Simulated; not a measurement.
# Single-point calculation, with input and output: TaN (part 1 of 2)

System: TaN (slab, 36 atoms in the cell).
Method: DFT r2SCAN, scalar-relativistic, plane waves, PAW, no spin polarisation.

The structure derives from an entry of the Crystallography Open Database. It belongs to a series of runs on one base structure; here: (1 1 1) slab cut from the bulk. Figures and captions count atoms from 1; the log counts them from 0 in places.

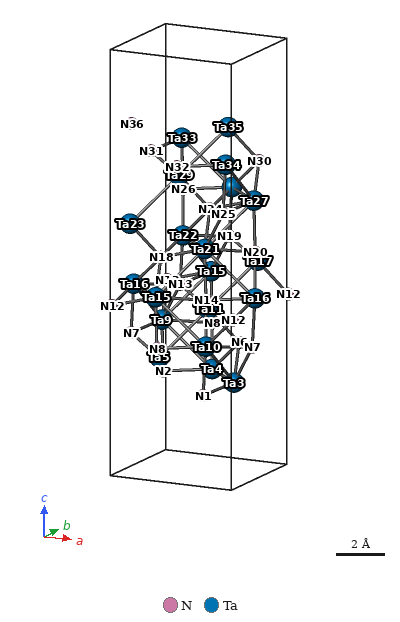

*The structure as given in the input (ball-and-stick view of the cell of the calculation, with the vacuum cut short, seen slightly off an axis; atoms are numbered from 1 in the order of the input). An atom can appear more than once, as a periodic image.*

## Input file
```yaml
crystal:
  lattice:
    - [5.9587197803, 0.0, 0.0]
    - [-0.8471423805, 5.8981938936, 0.0]
    - [0.0, 0.0, 26.2896513507]
  atoms:
    - { symbol: "N", position: [0.7167179046, 0.1091242691, 0.2852833573] }
    - { symbol: "N", position: [0.1091242691, 0.7167179046, 0.2852833573] }
    - { symbol: Ta, position: [0.8057116452, 0.4723783119, 0.2932184469] }
    - { symbol: Ta, position: [0.4723783119, 0.8057116452, 0.2932184469] }
    - { symbol: Ta, position: [0.2780899571, 0.2780899571, 0.3300937212] }
    - { symbol: "N", position: [0.7303377405, 0.7303377405, 0.3459639004] }
    - { symbol: "N", position: [0.9948078617, 0.3872142262, 0.3590339058] }
    - { symbol: "N", position: [0.3872142262, 0.9948078617, 0.3590339058] }
    - { symbol: Ta, position: [0.0838016023, 0.750468269, 0.3669689954] }
    - { symbol: Ta, position: [0.750468269, 0.0838016023, 0.3669689954] }
    - { symbol: Ta, position: [0.5561799142, 0.5561799142, 0.4038442696] }
    - { symbol: "N", position: [0.0084276976, 0.0084276976, 0.4197144489] }
    - { symbol: "N", position: [0.2728978187, 0.6653041832, 0.4327844542] }
    - { symbol: "N", position: [0.6653041832, 0.2728978187, 0.4327844542] }
    - { symbol: Ta, position: [0.3618915594, 0.0285582261, 0.4407195438] }
    - { symbol: Ta, position: [0.0285582261, 0.3618915594, 0.4407195438] }
    - { symbol: Ta, position: [0.8342698713, 0.8342698713, 0.4775948181] }
    - { symbol: "N", position: [0.2865176547, 0.2865176547, 0.4934649973] }
    - { symbol: "N", position: [0.5509877758, 0.9433941403, 0.5065350027] }
    - { symbol: "N", position: [0.9433941403, 0.5509877758, 0.5065350027] }
    - { symbol: Ta, position: [0.6399815165, 0.3066481831, 0.5144700923] }
    - { symbol: Ta, position: [0.3066481831, 0.6399815165, 0.5144700923] }
    - { symbol: Ta, position: [0.1123598284, 0.1123598284, 0.5513453665] }
    - { symbol: "N", position: [0.5646076118, 0.5646076118, 0.5672155458] }
    - { symbol: "N", position: [0.8290777329, 0.2214840974, 0.5802855511] }
    - { symbol: "N", position: [0.2214840974, 0.8290777329, 0.5802855511] }
    - { symbol: Ta, position: [0.9180714736, 0.5847381402, 0.5882206408] }
    - { symbol: Ta, position: [0.5847381402, 0.9180714736, 0.5882206408] }
    - { symbol: Ta, position: [0.3904497854, 0.3904497854, 0.625095915] }
    - { symbol: "N", position: [0.8426975689, 0.8426975689, 0.6409660942] }
    - { symbol: "N", position: [0.10716769, 0.4995740545, 0.6540360996] }
    - { symbol: "N", position: [0.4995740545, 0.10716769, 0.6540360996] }
    - { symbol: Ta, position: [0.1961614307, 0.8628280973, 0.6619711892] }
    - { symbol: Ta, position: [0.8628280973, 0.1961614307, 0.6619711892] }
    - { symbol: Ta, position: [0.6685397425, 0.6685397425, 0.6988464634] }
    - { symbol: "N", position: [0.120787526, 0.120787526, 0.7147166427] }
basis:
  ecutwfc: 500
kpoints:
  mp_grid: { grid: [6, 6, 1] }
hamiltonian:
  xc: r2scan
scf:
  occupations: { method: gaussian, width: 0.1 }
output:
  forces: true
  stress: true
  eigenvalues: true
efield:
  axis: 3
  dipole_correction: true
  ramp_width: 0.04
```

Machine: 4 threads of Intel Xeon (Granite Rapids), 32 GiB of memory available, shared host.

Run as:
```bash
dft run input.yaml --threads 4 --pin off --max-ram 10240MiB --backend cpu --events-out ev --progress --plain --runs-dir out
```

## Log
```
Engine: dft, x86_64-unknown-linux-gnu
Pseudopotentials: kind: paw
Pseudopotential: N, paw, valence charge 5, recommended cutoff 500 eV (meta_gga), N.paw
Pseudopotential: Ta, paw, valence charge 13, recommended cutoff 500 eV (meta_gga), Ta.paw
Functional definition: r2SCAN
  parameter k0 = 0.174
  parameter k1 = 0.065
  parameter a1 = 4.9479
  exchange = r2scan_x(k0 = k0, k1 = k1, a1 = a1)
  correlation = r2scan_c
Crystal: 36 atoms, lattice volume = 923.968 Å³
Basis set: ecut = 500 eV, 23457 PW (Γ), exchange–correlation on 180×180×768 points (64 copies of the dense FFT grid, shifted against one another)
Bands: 198, of which v1, the nominal top of the filled ones, is band 162 counted from 1 (161 counted from 0)
Symmetry: 2 space group operations
Space group: Cm (ITA 8), of the structure as read, at distance tolerance 9.7e-5 Å
k-points: 13 of 36 (time reversal used)
Non-local potential: N, projectors of the file, l = 0: 2, l = 1: 2, l = 2: 1
Non-local potential: Ta, projectors of the file, l = 0: 3, l = 1: 2, l = 2: 2, l = 3: 1
PAW form: soft (Blöchl's): semilocal exchange-correlation on the pseudo side does not see the compensation charge
PAW frozen core: N, regenerated for the run's functional (the file was generated under x = pbe(κ = 0.804, μ = 0.2195149727645171), c = pbe(β = 0.06672455060314922))
PAW frozen core: Ta, regenerated for the run's functional (the file was generated under x = pbe(κ = 0.804, μ = 0.2195149727645171), c = pbe(β = 0.06672455060314922))
PAW one-centre angular grid: N, 302 points (default); XC on 160 Gauss nodes
PAW one-centre angular grid: Ta, 590 points (default); XC on 160 Gauss nodes
Initial density: superposition of atomic densities (neutral atoms: chi_scale 0, normalization atom), corrected by the library's trained network
Initial wavefunctions: pseudopotential atomic-orbital guess
Functional: x = r2scan, c = r2scan; τ floored in thin density (d = 2e-4 eV/Å³)
SCF iter   1: F=—  HF=-185952.882411 eV  |F-HF|=—  |Δ(HF+E_count)|=         —  Δρ=1.04e-2  dr2=5.44e0  dr2_τ=2.46e0  ethr=1.77e-3  p=-0.087 e·Å  D=-1.70e-2 V/Å  ΔV_dip=0.45 eV  dr2_dipole=2.50e0  V_vac-E_F(+/−)=4.79/4.34 eV  ⟨swp⟩=10.2  Hψ=13912  notcnv=0
efield: sawtooth ramp at fractional position 0.9800 (placed from the atoms, in the widest stretch of the axis that holds none; the zero of the levels goes with the place), width 0.0400; the density the first Hamiltonian is built on has a dipole p = -0.087 e·Å; the dipole correction subtracts the counter field D = -1.70e-2 V/Å, which shifts the + side's vacuum level by +0.45 eV against the − side's; the planar-averaged density in the ramp window peaks in size at 2.0e-5 e/Å³
preconditioner: auto → LDOS  [metal: Δε(μ)=0.004 eV  Ē_g=9.186 eV  σ=0.100 eV  W_gap=0.02  n_scr=182 (ndim 8)  ℏωp=16.4 eV  f_vac=0.481  D(μ)=14.75/eV (n_scr^D=86)  β→1.0]
SCF iter   2: F=—  HF=-185953.940379 eV  |F-HF|=—  |Δ(HF+E_count)|=    1.06e0  Δρ=5.21e-3  dr2=6.02e-1  dr2_τ=6.35e-2  ethr=1.68e-3  p=-0.108 e·Å  D=-2.11e-2 V/Å  ΔV_dip=0.55 eV  dr2_dipole=1.32e-1  V_vac-E_F(+/−)=4.32/3.77 eV  ⟨swp⟩=3.1  Hψ=3501  notcnv=0  defer=362
SCF iter   3: F=—  HF=-185953.937740 eV  |F-HF|=—  |Δ(HF+E_count)|=   2.64e-3  Δρ=2.16e-3  dr2=8.55e-2  dr2_τ=8.08e-3  ethr=1.86e-4  p=-0.094 e·Å  D=-1.84e-2 V/Å  ΔV_dip=0.48 eV  dr2_dipole=1.65e-2  V_vac-E_F(+/−)=4.36/3.88 eV  ⟨swp⟩=2.1  Hψ=3399  notcnv=0  defer=362
SCF iter   4: F=—  HF=-185953.935472 eV  |F-HF|=—  |Δ(HF+E_count)|=   2.27e-3  Δρ=9.14e-4  dr2=1.21e-2  dr2_τ=1.36e-3  ethr=2.64e-5  p=-0.096 e·Å  D=-1.88e-2 V/Å  ΔV_dip=0.50 eV  dr2_dipole=1.70e-3  V_vac-E_F(+/−)=4.33/3.83 eV  ⟨swp⟩=2.6  Hψ=3441  notcnv=0  defer=362
SCF iter   5: F=—  HF=-185953.935827 eV  |F-HF|=—  |Δ(HF+E_count)|=   3.55e-4  Δρ=4.62e-4  dr2=3.90e-3  dr2_τ=2.32e-4  ethr=3.73e-6  p=-0.097 e·Å  D=-1.89e-2 V/Å  ΔV_dip=0.50 eV  dr2_dipole=4.18e-4  V_vac-E_F(+/−)=4.31/3.81 eV  ⟨swp⟩=2.9  Hψ=4127  notcnv=0  defer=362
SCF iter   6: F=—  HF=-185953.935856 eV  |F-HF|=—  |Δ(HF+E_count)|=   2.83e-5  Δρ=2.45e-4  dr2=1.18e-3  dr2_τ=5.27e-5  ethr=1.20e-6  p=-0.097 e·Å  D=-1.90e-2 V/Å  ΔV_dip=0.50 eV  dr2_dipole=5.27e-5  V_vac-E_F(+/−)=4.30/3.80 eV  ⟨swp⟩=2.2  Hψ=3537  notcnv=0  defer=362
SCF iter   7: F=—  HF=-185953.935957 eV  |F-HF|=—  |Δ(HF+E_count)|=   1.01e-4  Δρ=1.32e-4  dr2=3.31e-4  dr2_τ=2.16e-5  ethr=3.64e-7  p=-0.097 e·Å  D=-1.90e-2 V/Å  ΔV_dip=0.50 eV  dr2_dipole=2.49e-5  V_vac-E_F(+/−)=4.30/3.80 eV  ⟨swp⟩=2.3  Hψ=3388  notcnv=0  defer=362
SCF iter   8: F=—  HF=-185953.935954 eV  |F-HF|=—  |Δ(HF+E_count)|=   2.91e-6  Δρ=5.01e-5  dr2=7.26e-5  dr2_τ=2.13e-6  ethr=1.02e-7  p=-0.097 e·Å  D=-1.90e-2 V/Å  ΔV_dip=0.50 eV  dr2_dipole=1.85e-5  V_vac-E_F(+/−)=4.30/3.80 eV  ⟨swp⟩=2.5  Hψ=3403  notcnv=0  defer=362
SCF iter   9: F=—  HF=-185953.936195 eV  |F-HF|=—  |Δ(HF+E_count)|=   2.40e-4  Δρ=2.23e-5  dr2=1.21e-5  dr2_τ=4.53e-7  ethr=2.24e-8  p=-0.097 e·Å  D=-1.90e-2 V/Å  ΔV_dip=0.50 eV  dr2_dipole=5.23e-7  V_vac-E_F(+/−)=4.30/3.80 eV  ⟨swp⟩=2.0  Hψ=3712  notcnv=0  defer=362
SCF iter  10: F=—  HF=-185953.936196 eV  |F-HF|=—  |Δ(HF+E_count)|=   1.29e-6  Δρ=1.08e-5  dr2=1.81e-6  dr2_τ=2.23e-7  ethr=3.72e-9  p=-0.097 e·Å  D=-1.90e-2 V/Å  ΔV_dip=0.50 eV  dr2_dipole=7.08e-8  V_vac-E_F(+/−)=4.30/3.80 eV  ⟨swp⟩=2.2  Hψ=3474  notcnv=0  defer=362
SCF iter  11: F=—  HF=-185953.936196 eV  |F-HF|=—  |Δ(HF+E_count)|=   3.77e-8  Δρ=4.46e-6  dr2=4.07e-7  dr2_τ=1.92e-8  ethr=5.60e-10  p=-0.097 e·Å  D=-1.90e-2 V/Å  ΔV_dip=0.50 eV  dr2_dipole=3.43e-8  V_vac-E_F(+/−)=4.30/3.80 eV  ⟨swp⟩=2.7  Hψ=3667  notcnv=0  defer=362
SCF iter  12: F=-185953.936196 eV  HF=-185953.936196 eV  |F-HF|=2.66e-8  |Δ(HF+E_count)|=   8.84e-8  Δρ=1.80e-6  dr2=5.96e-8  dr2_τ=3.37e-9  ethr=3.09e-11  p=-0.097 e·Å  D=-1.90e-2 V/Å  ΔV_dip=0.50 eV  dr2_dipole=6.82e-9  V_vac-E_F(+/−)=4.30/3.80 eV  ⟨swp⟩=20.1  Hψ=14194  notcnv=0
SCF 1 converged in 12 iterations: F = -185953.936196 eV  dr2 = 5.96e-8
  greatest PAW one-centre occupation: 0.998 electrons in one spin orbital (limit 2), on the Ta atom at site 28 (counted from 0), in its partial waves of l = 0
```

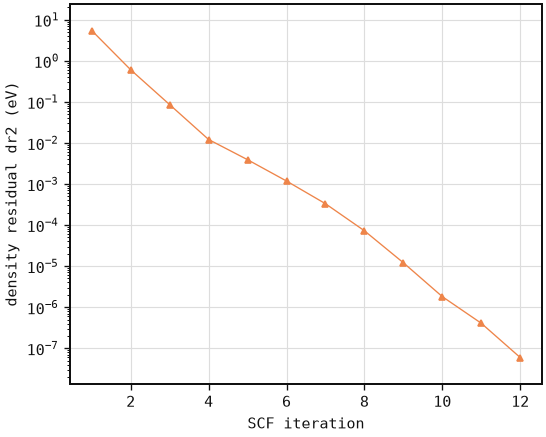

*Convergence of the self-consistent field: density residual dr2 against the SCF iteration.*

The residual falls at every step.

```
SCF converged after 12 iterations
Free energy (F): -185953.936196 eV
Harris-Foulkes:  -185953.936196 eV  (|F-HF|=2.66e-8)
Internal energy: -185953.863894 eV  (E = F + TS)
E sigma→0 (E₀):  -185953.900045 eV
Entropy (-TS):   -0.072302 eV (-2.008 meV/atom)
Fermi energy:    6.272329 eV
Dipole field:    D = -0.019055 V/Å  (p = -0.097300 e·Å, saw-weighted, corrected)
Work function:   Φ+ = 4.2966 eV   Φ− = 3.7957 eV
Levels:          The Fermi level and band energies are counted from a zero that moves with the ramp; work functions are not
--- Per-component energies (eV) ---
  E_band       = -5746.927599
  E_kinetic    = 8950.645957
  E_local      = -377433.559199  (includes V_loc(G=0)·N_el)
  E_nonlocal   = 1071.496616
  E_hartree    = 184703.237260
  E_xc         = -4749.071517
  E_vxc        = -5508.001482  (∫ρ·V_xc dr)
  E_paw        = -153930.499349  (= ΣΔE_a)
  E_vpaw       = -2518.907735  (= ΣTr[D̂ρ^β])
  E_aug_tail   = 0.001793  (compensation charges beyond the density's cutoff)
  E_vtau       = 286.528385  (kinetic-family band-sum trace: ∫τ·v_τ [+ j·A + Jᵃ·Aᵃ] dr)
  E_efield     = 0.000927  (sawtooth field / dipole correction)
  E_vefield    = -1.639668  (∫n·V_field dr)
  E_ewald      = 155448.028824
  E_core_change = -14.145207  (= ΣΔE_core)
  E_smearing   = -0.072302  (= −TS)
  E_closure    = -0.000000  (closes the sum)
  Σ components = -185953.936196   (vs F -185953.936196, Δ=0.00e0)
--- Forces (eV/Å), atoms counted from 1 ---
  atom   1  N     -1.30232034     1.19345286     0.09544963
  atom   2  N      1.36647928    -1.11942056     0.09544963
  atom   3  Ta    -0.09682782    -0.40915773     1.22357803
  atom   4  Ta    -0.39123583    -0.15401364     1.22357803
  atom   5  Ta     0.93557484     1.07954970     0.41173478
  atom   6  N      0.27432455     0.31654013    -0.19526428
  atom   7  N      0.15253800    -0.31416479    -0.21501599
  atom   8  N     -0.33265975     0.10632425    -0.21501599
  atom   9  Ta    -0.27395807     0.00660776    -0.96811778
  atom  10  Ta     0.04548885    -0.27023592    -0.96811778
  atom  11  Ta    -0.29199048    -0.33692466    -0.99014829
  atom  12  N      0.06799086     0.07845392     0.41607069
  atom  13  N      0.01295033    -0.00499823     0.07396477
  atom  14  N     -0.00678859     0.01210819     0.07396477
  atom  15  Ta    -0.16701702    -0.13079445    -0.03401893
  atom  16  Ta    -0.10572134    -0.18391539    -0.03401893
  atom  17  Ta     0.07383697     0.08519968     0.02217486
  atom  18  N      0.03668177     0.04232670    -0.08942387
  atom  19  N      0.01543797    -0.00708852    -0.16991139
  atom  20  N     -0.00921131     0.01427340    -0.16991139
  atom  21  Ta     0.03773580     0.03556935     0.12601652
  atom  22  Ta     0.02984321     0.04240934     0.12601652
  atom  23  Ta     0.00560374     0.00646609     0.28226746
  atom  24  N     -0.09089869    -0.10488701    -0.01029142
  atom  25  N     -0.06314346    -0.00676858    -0.14235893
  atom  26  N      0.00227719    -0.06346436    -0.14235893
  atom  27  Ta     0.48660625     0.02326562     0.17892187
  atom  28  Ta    -0.04615080     0.48497117     0.17892187
  atom  29  Ta    -0.33672857    -0.38854746     1.91728922
  atom  30  N     -0.87602134    -1.01083155     0.89719135
  atom  31  N     -0.93843667     0.39017791    -0.80075755
  atom  32  N      0.51963082    -0.87343345    -0.80075755
  atom  33  Ta     1.12411386     1.93969751     2.13922208
  atom  34  Ta     1.76018136     1.38845956     2.13922208
  atom  35  Ta     0.61451346     0.70908043    -2.54557354
  atom  36  N     -2.23275998    -2.57635760    -3.12984797
  max |Σ_I F_I| component: 1.24e-4 eV/Å
--- Stress (GPa, compression-positive) ---
       -5.267185      -0.475220      -0.514262
       -0.475220      -5.403694      -0.593402
       -0.514262      -0.593402      -2.526923
  P = ⅓ Tr σ = -4.3993 GPa (-43.993 kbar)
--- Band table (eV; the first three rows and the last of 13) ---
```

Run time: the r2SCAN single point behind this (36 atoms in its input) took 74 s (wall time) on 4 threads of Intel Xeon 6975P-C (Granite Rapids). The machine was shared, and the program was a development build.
